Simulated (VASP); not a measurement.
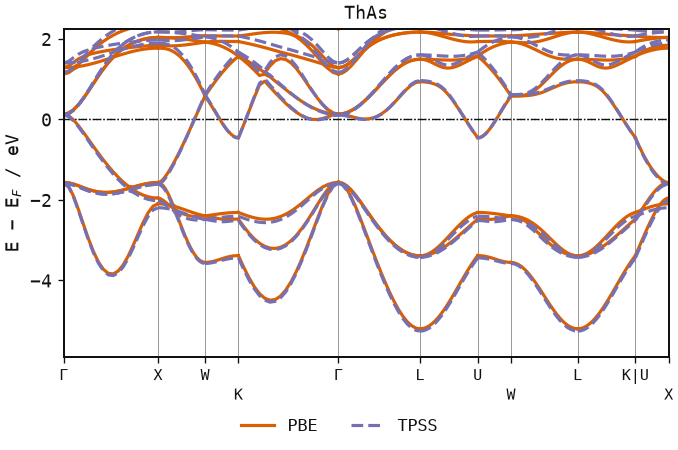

Band structures of rocksalt ThAs, space group Fm-3m (No. 225), 2 atoms in the primitive cell (cubic a = 5.972 Å), by two methods on the same cell. Each is counted from its own Fermi level.

> What changes from one method to the other?

Both give a metal. Levels within 1 eV of the Fermi level differ by 0.02 eV on average and by 0.06 eV at most (between K and Γ).

Settings. PBE: VASP PAW PBE potentials, release 64 (Th, As), no spin polarisation, no spin-orbit coupling, 8×8×8 k mesh, 520 eV cutoff, Fermi-Dirac smearing of 0.05 eV (VASP 6.6.1). TPSS: VASP PAW PBE potentials, release 64 (Th, As), no spin polarisation, no spin-orbit coupling, 8×8×8 k mesh, 520 eV cutoff, Fermi-Dirac smearing of 0.05 eV (VASP).

Spin-orbit coupling is left out, which matters for Th and As. TPSS: the PAW data sets were made with another functional.

Wall times with 2 atoms in the input: PBE band structure, 38 s; TPSS band structure, 2.3 min. They ran on one MPI rank of Intel Xeon 6975P-C (Granite Rapids). Launch command: `mpirun -np 1 vasp_std > vasp.out`. This isn't a like-for-like benchmark. The hosts were shared, so the times are rough.
